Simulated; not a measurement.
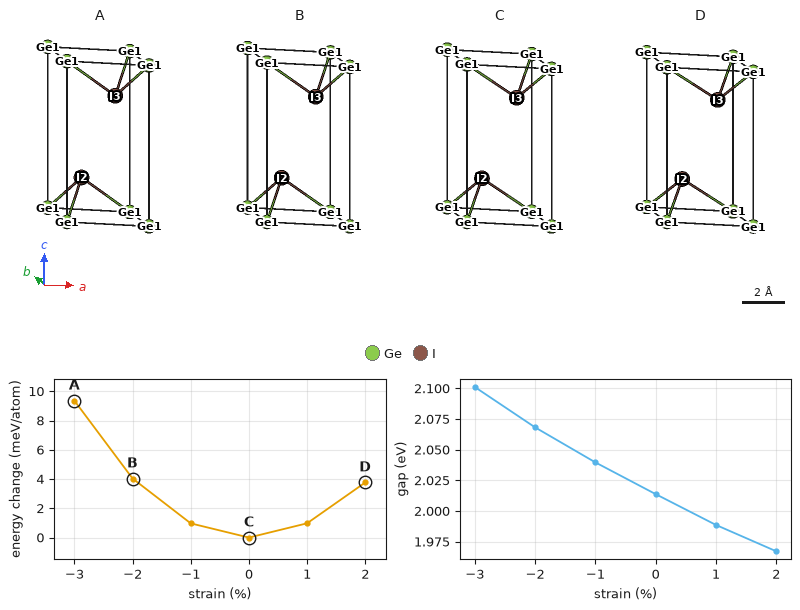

Members of a series of calculations on a crystal of GeI2 (set up in P-3m1), marked on the first curve. A ball-and-stick model of the cell of the calculation, seen slightly off an axis.

Method: DFT PBE, scalar-relativistic, plane waves, PAW. Set-up: plane-wave cutoff 420 eV; k-point mesh 9 × 9 × 4; occupations gaussian; smearing width 0.02 eV; no spin polarisation.

Question: Which kind of strain is it, and how does the structure respond?

Answer: Biaxial strain in the a–b plane, c and atoms relaxed. A (strain −3.0 %): energy change 9.4 meV/atom, volume 39.94 Å³ per atom, gap 2.10 eV. B (strain −2.0 %): energy change 4.0 meV/atom, volume 40.42 Å³ per atom, gap 2.07 eV. C (strain 0.0 %): energy change 0.0 meV/atom, volume 41.59 Å³ per atom, gap 2.01 eV. D (strain 2.0 %): energy change 3.8 meV/atom, volume 42.47 Å³ per atom, gap 1.97 eV. The rest compares A with D. The volume changes by +6.3 %, with a = b 4.174 → 4.389 Å (+5.2 %), c 7.942 → 7.637 Å (−3.8 %). Among the bonded contacts that change: Ge–I 3.008 → 3.054 Å.

Wall-clock times with 3 atoms in the input, where recorded: PBE single point, 9.9 s; PBE cell relaxation (5 runs), 39 to 95 s each. They ran on one thread (processor not recorded). The times give a sense of scale, and aren't a controlled comparison. The program was a development build.
